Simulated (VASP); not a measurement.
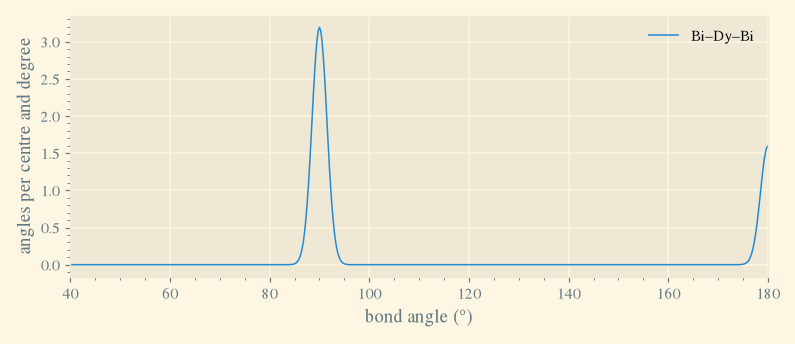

Bond-angle distributions computed from the structure of DyBi; each angle is a Gaussian of σ = 1.5°. Bonds counted: Bi–Dy up to 4.04 Å. Basis of the simulation: a cell listed in the Materials Project, as set up for an electronic-structure calculation.

Where do the angles cluster?

Bi–Dy–Bi: 90° (12 per centre); 180° (3 per centre)

What coordination geometry do the angles point to, counting the bonds named above alone?

Dy has 6 Bi neighbours in an octahedral arrangement.

The structure has space group Fm-3m (No. 225); other forms of this composition would give other results.

The PBE single point behind this (2 atoms in its input) took 2.4 min of wall time on one MPI rank of Intel Xeon Platinum 8488C (Sapphire Rapids). The host was shared with other jobs, which can slow a run.
